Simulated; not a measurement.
System: TlBr, space group Fm-3m (No. 225).

Structure:
```
CELL_PARAMETERS angstrom
0.00000 3.34204 3.34204
3.34204 0.00000 3.34204
3.34204 3.34204 0.00000
ATOMIC_POSITIONS crystal
Tl 0.00000 0.00000 0.00000
Br 0.50000 0.50000 0.50000
```

Input of one of the runs behind the figure:
```
crystal:
  lattice:
    - [0.0, 3.3420417635, 3.3420417635]
    - [3.3420417635, 0.0, 3.3420417635]
    - [3.3420417635, 3.3420417635, 0.0]
  atoms:
    - { symbol: Tl, position: [0.0, 0.0, 0.0] }
    - { symbol: Br, position: [0.5, 0.5, 0.5] }
kpoints:
  mp_grid: { grid: [6, 6, 6] }
  band_path:
    path:
      - [0.0, 0.0, 0.0]
      - [0.5, 0.0, 0.5]
      - [0.625, 0.25, 0.625]
      - [0.375, 0.375, 0.75]
      - [0.0, 0.0, 0.0]
      - [0.5, 0.5, 0.5]
      - [0.5, 0.25, 0.75]
      - [0.5, 0.0, 0.5]
    npoints: 8
scf:
  occupations: { method: fermi_dirac, width: 0.02 }
hamiltonian:
  xc: r2scan
  pseudopotentials: { kind: all_electron, lapw: { basis_error: 0.001 } }
output:
  forces: true
  stress: true
  eigenvalues: true
  fatbands: true
  populations: true
  dos: { projected: true, de: 0.2, e_range: [-14, 8] }
```

Computed with an electronic-structure code: periodic Kohn-Sham DFT of a crystal at fixed atoms, scaled to the stated factor times the given cell; pressure positive in compression. Level: r2SCAN, no spin-orbit coupling.

- method: all-electron LAPW
- relativity: scalar
- k mesh: 6×6×6
- occupations: Fermi–Dirac
- smearing width: 0.02 eV
- basis error target: 1 (meV/atom)
- nucleus: Gaussian

V(given) is 37.33 Å³/atom.

Predict the pressure against V/V(given). The V/V(given) takes the values 0.941, 0.980, 1.000, 1.020, 1.060.

The pressure falls from 1.393 GPa at V/V(given) 0.941 to −0.975 GPa at 1.060, and changes sign near 1.000. The volume at zero pressure from a fit of the pressures is 37.3 Å³/atom. The bulk modulus from that fit is 19.6 GPa.

```csv
V/V(given),pressure (GPa)
0.941,1.393
0.980,0.418
1.000,0.005
1.020,-0.361
1.060,-0.975
```

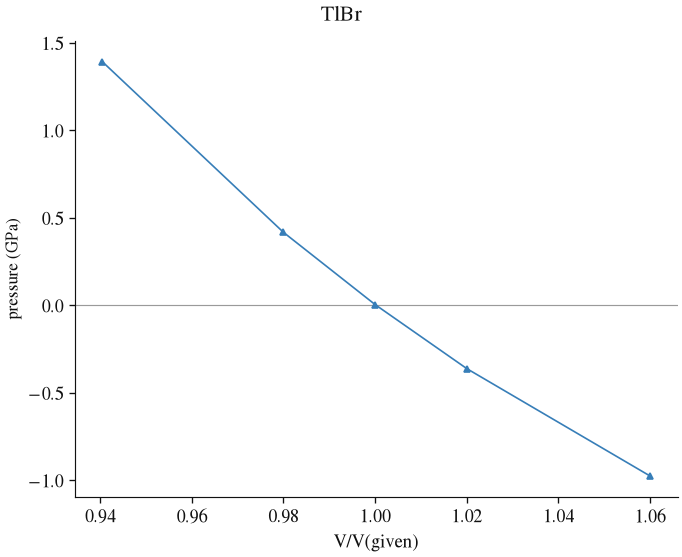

Limits of the calculation: no spin-orbit coupling on heavy atoms.

Run times: 5 timed runs behind this (inputs of 2 atoms) took 7.4 to 20 s of wall time each (median 8.4 s), on one thread (processor not recorded). The program was a development build.
